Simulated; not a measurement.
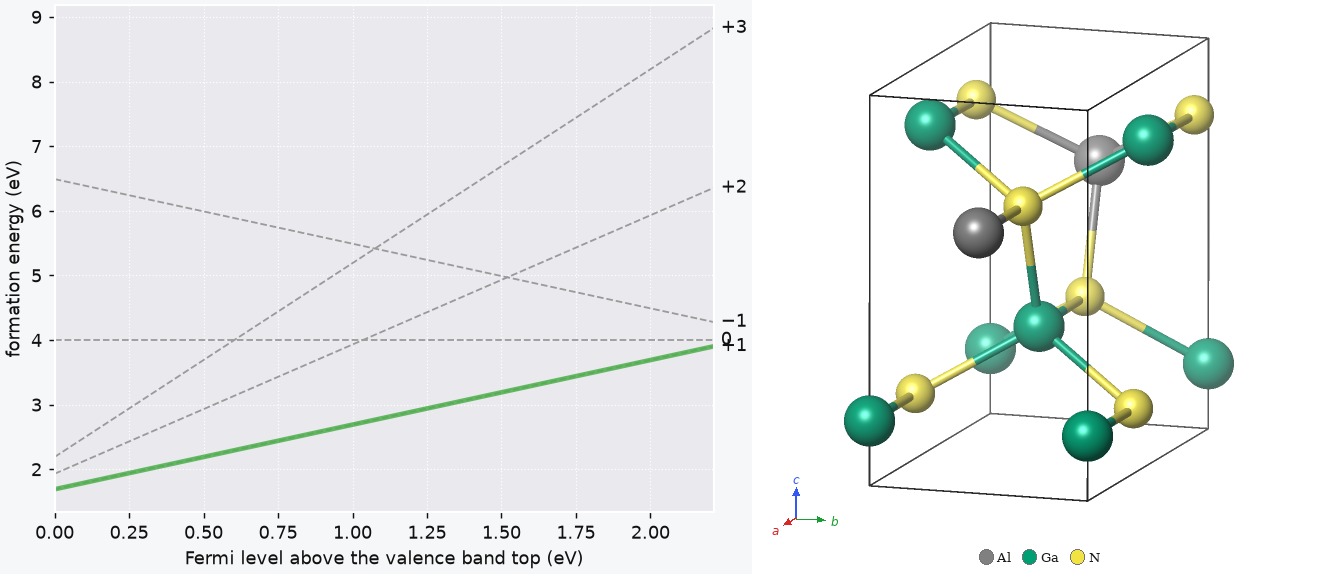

**Figure.** Formation energy of each charge state against the Fermi level for vacancy (removed N) in AlGa₃N₄. The thick line follows the lowest charge state; the axis spans the host's computed gap. The cell is drawn beside the plot.

Of the charges run, +1 is the lowest at every Fermi level in the gap, so no transition level between them lies inside it. Of the charges run, the lowest is +1 at the valence band top, +1 at mid-gap and +1 at the conduction band bottom, 2.21 eV higher. With the Fermi level at mid-gap the formation energy is 2.8 eV against the elements' standard states.

Calculation: charge states of a point defect in a periodic supercell, each relaxed, energies over the elements' standard states with the Fermi level at the host's valence band top, point-charge and potential alignment terms added, no band filling term, levels over that top; plane waves with PAW datasets; energies extrapolated to zero smearing. Level: PBE, allowed.

host atoms in supercell 32; wave cutoff 420 eV; k mesh 2×2×2; occupations Gaussian; smearing width 0.01 eV; k shift (0.5, 0.5, 0.5) (mesh steps); start displacement 0 Å; defect kind vacancy; removed element N; added element none; defect place (0.1193, 0.5, 0.3412) (fraction of the host cell vector); host gap 2.212 eV; static dielectric xx yy zz (11.04, 9.86, 9.89).

Cell as given: a = 5.194 Å, b = 3.195 Å, c = 5.532 Å, α = 90.00°, β = 90.04°, γ = 90.00°; 8 atoms.

Caveats: a crossing between the sampled k points may be missed; charged cell in a neutralising background; coarse k mesh; potential alignment in doubt; small supercell; symmetry that the supercell leaves at the site kept.

Wall times: PBE single point (32 atoms), 6.3 s on 4 threads of AMD EPYC 7B13 (Zen 3); PBE relaxation (5 runs, 31 atoms), 12 to 55 s each on 4 threads of AMD EPYC 9R45 (Zen 5). Launch command: `dft run input.yaml --threads 4 --pin off --max-ram 10240MiB --backend cpu --events-out ev --progress --plain --runs-dir out`. The times give a sense of scale, and aren't a controlled comparison. The machines were shared, and the program was a development build.
